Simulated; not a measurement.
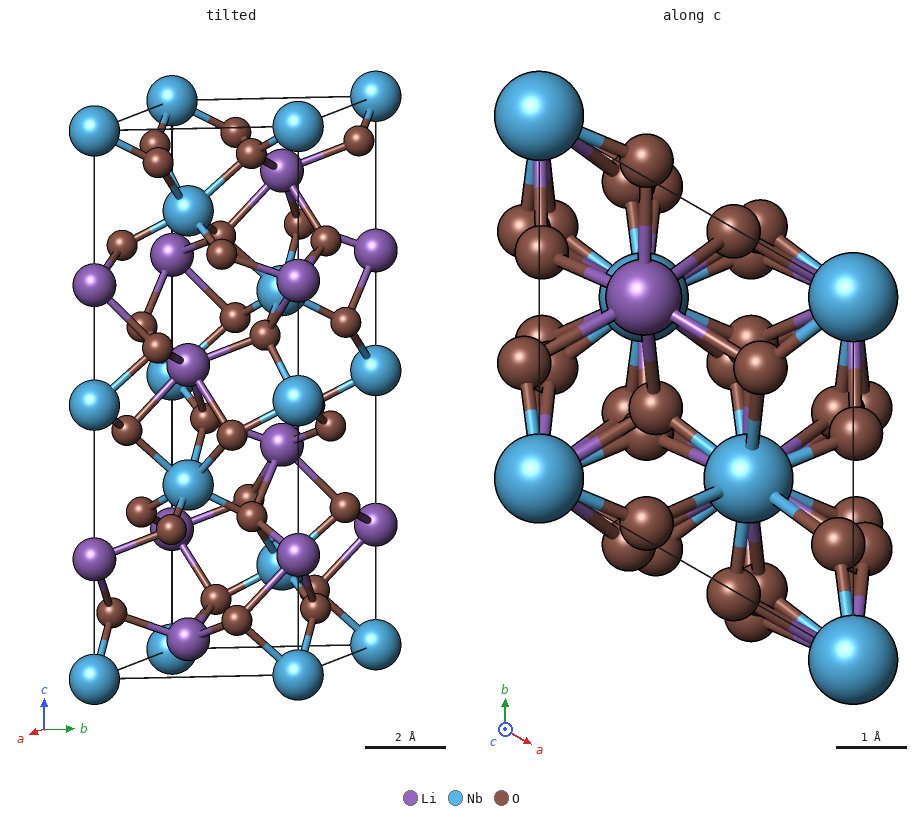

An orthographic ball-and-stick view of the structure, slightly off an axis and along the c axis. Thin lines show the conventional unit cell, with boundary atoms drawn in all their periodic places. Cell: a = 5.19 Å, b = 5.19 Å, c = 14.01 Å, α = 90.00°, β = 90.00°, γ = 120.00°.

It derives from a measured structure from the Crystallography Open Database. Earlier steps of the study may have refined or changed the cell and positions. A calculation with the program used it as input.

**What is this?**

The structure is one of LiNbO3. It belongs to space group R3c (No. 161) and has a rhombohedral (trigonal R) lattice. In the cell are 6 Li, 6 Nb, 18 O, which makes 6 formula units. Around each Li lie six O at about 2.1 to 2.3 Å. The neighbours of Nb are six O in a distorted octahedral arrangement at about 1.9 to 2.2 Å. Each O atom is coordinated by two Li and two Nb (about 2.1 to 2.3 Å to Li, 1.9 to 2.2 Å to Nb). The bonds build a three-dimensional framework.

The calculation used DFT PBEsol, scalar-relativistic, plane waves, PAW, with a cutoff energy of 420 eV, k-points about 0.24 Å⁻¹ apart, Gaussian smearing of 0.02 eV, no spin polarisation.

**What is the band gap, if any?**

An insulator at this level, with a gap of 3.50 eV, indirect.

**How are the electrons shared out in a Bader analysis?**

Li +0.90 e; Nb +2.72 e; O -1.21 e.

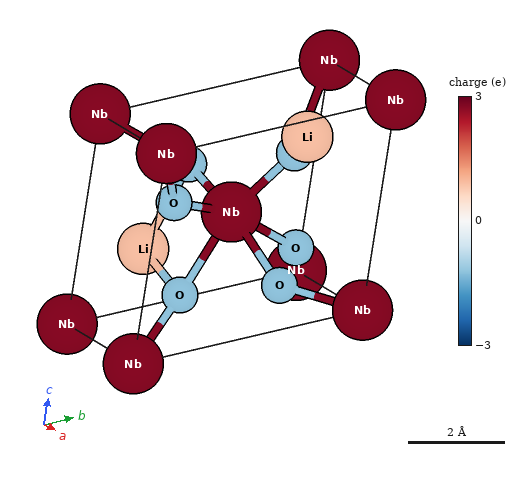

The atoms coloured by those charges. The run's cell of 10 atoms is drawn in a reduced setting, so axes and origin can differ from the first picture.

**Has the structure come to rest?**

No. The largest force is 0.17 eV/Å, on O. The pressure is -5.2 GPa, so the cell would contract.

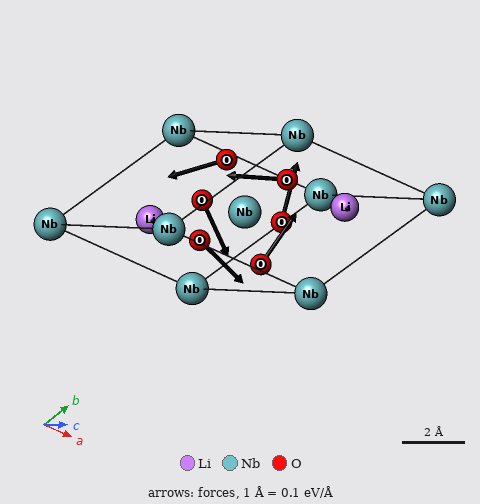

The forces as arrows. The run's cell of 10 atoms is drawn in a reduced setting, so axes and origin can differ from the first picture.

The PBEsol single point behind this (10 atoms in its input) needed 49 s on 2 threads of Intel Xeon 6975P-C (Granite Rapids), with a peak memory of 0.7 GiB. The command was `dft run input.yaml --threads 2 --pin off --max-ram 5120MiB --backend cpu --events-out ev --progress --plain --runs-dir out`. The host was shared, so the time is rough. The program was a development build.
